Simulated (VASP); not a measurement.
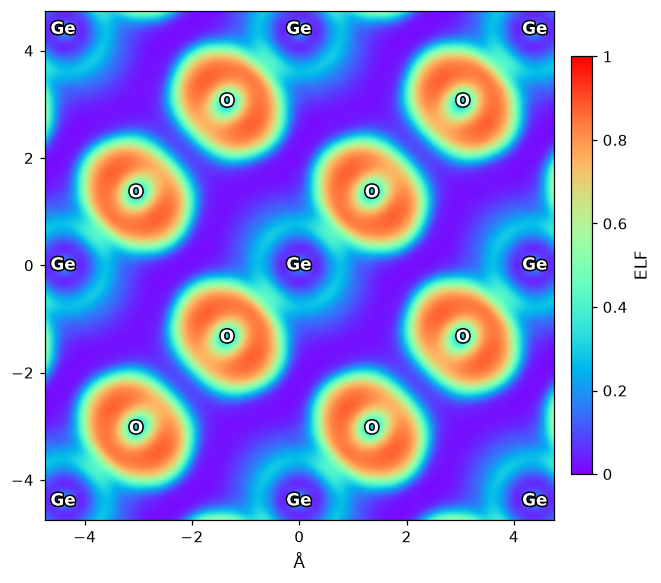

Figure 1: GeO₂. ELF on the (001) plane of the conventional cell.

Space group P4₂/mnm; not relaxed (largest force 0.3 eV/Å); computed pressure about 15 GPa in this cell.

Computed with VASP Kohn-Sham DFT of a periodic cell, PBE, VASP PAW PBE potentials, recommended (VASP 6.6.1).

What does the map show?

Answer.
- The section cuts through Ge and O sites.
- Ge–O (1.91 Å): the ELF peaks at about 0.85 in the valence shell of O, 0.6 Å from its nucleus, and is about 0.50 at the midpoint.
- The ELF also peaks beside O, away from the bonds: lone-pair regions.

Does the calculation give a band gap?

Answer. It is gapped, with a Kohn–Sham gap of 2.0 eV on the k-point mesh (the band edges may lie off the mesh, which would make the gap smaller).

Timing: the PBE single point behind this (6 atoms in its input) took 2.2 min of wall time on one MPI rank of Intel Xeon Platinum 8488C (Sapphire Rapids). The command was `mpirun -np 1 vasp_std > vasp.out`. The host was shared, so the time is rough.
